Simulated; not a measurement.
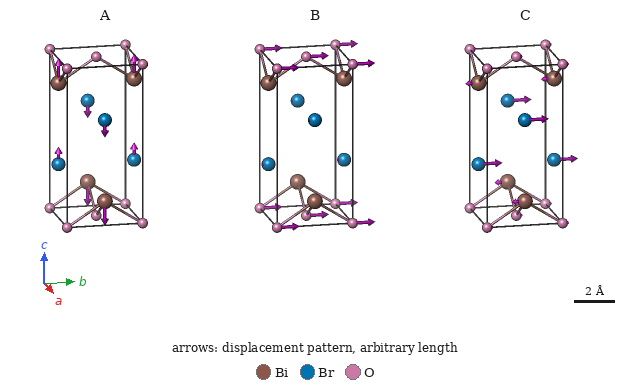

Modes of solid BiBrO, space group P4/nmm (No. 129), at the zone centre (one member of each degenerate set). The purple arrows are the displacements of the atoms (eigenvector over the root of the mass), of arbitrary overall length and sign. A ball-and-stick model of the cell of the calculation, seen slightly off an axis. Only the shorter bonds are drawn.

Theory: DFT PBEsol, scalar-relativistic, plane waves, PAW.

Frequencies are those without the non-analytic (LO–TO) term.

> Give the symmetry species and the selection rules of each.

A is A₁g, Raman-active by symmetry (161 cm⁻¹). B is E_u, infrared-active by symmetry (276 cm⁻¹). C is E_u, infrared-active by symmetry (65 cm⁻¹). The crystal has a centre of inversion, so no mode is both.

Cost: the PBEsol phonon run behind this took 96 s on 2 threads of Arm Neoverse V1, with a peak memory of 0.71 GiB. The host was shared, so the time is rough. The program was a development build.
